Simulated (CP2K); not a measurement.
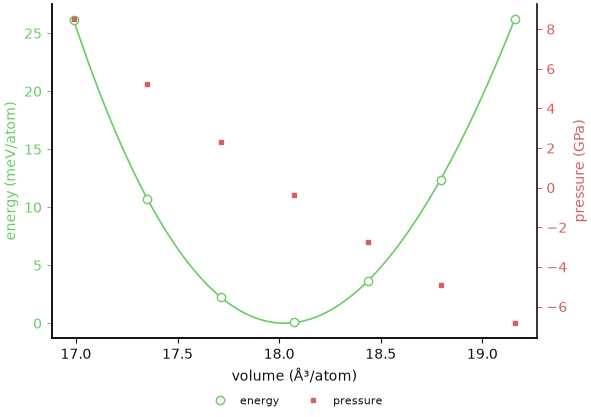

The plot gives the computed energy and pressure against volume for TiO₂, space group R-3m (No. 166).

Cell as given: a = 7.192 Å, b = 7.192 Å, c = 7.192 Å, α = 24.03°, β = 24.03°, γ = 24.03°; 3 atoms.

Computed with CP2K 2026.2: DFT in Gaussian orbitals with a plane-wave density, no spin polarisation; energies at scaled volumes of the given cell, shape and fractions fixed, counted from the fit's minimum, third-order Birch-Murnaghan fit. Level: PBE.

- k mesh: 10×10×10
- occupations: Fermi–Dirac
- smearing width: 0.05 eV
- potentials: GTH PBE with UZH TZVP basis
- density cutoff: 8163 eV
- program settings: ngrids 4, basis sets Ti TZVP-MOLOPT-PBE-GTH-q12, basis sets O TZVP-MOLOPT-PBE-GTH-q6, cutoff ry 600 Ry, rel cutoff ry 60 Ry

The numbers behind the figure:

```json
{"volume (Å³/atom)": "16.99", "energy (meV/atom)": "26.14", "pressure (GPa)": "8.52"}
{"volume (Å³/atom)": "17.35", "energy (meV/atom)": "10.68", "pressure (GPa)": "5.24"}
{"volume (Å³/atom)": "17.71", "energy (meV/atom)": "2.24", "pressure (GPa)": "2.29"}
{"volume (Å³/atom)": "18.07", "energy (meV/atom)": "0.12", "pressure (GPa)": "-0.36"}
{"volume (Å³/atom)": "18.44", "energy (meV/atom)": "3.68", "pressure (GPa)": "-2.75"}
{"volume (Å³/atom)": "18.80", "energy (meV/atom)": "12.34", "pressure (GPa)": "-4.89"}
{"volume (Å³/atom)": "19.16", "energy (meV/atom)": "26.24", "pressure (GPa)": "-6.84"}
```

Caveats: the atomic fractions, and in a volume scan the shape, are frozen while scaling, which makes layered, chain and framework solids too stiff.

Timing: the PBE equation of state behind this (3 atoms in its input) took 34 min of wall time on one thread of Arm Neoverse N1. The host was shared with other jobs, which can slow a run.
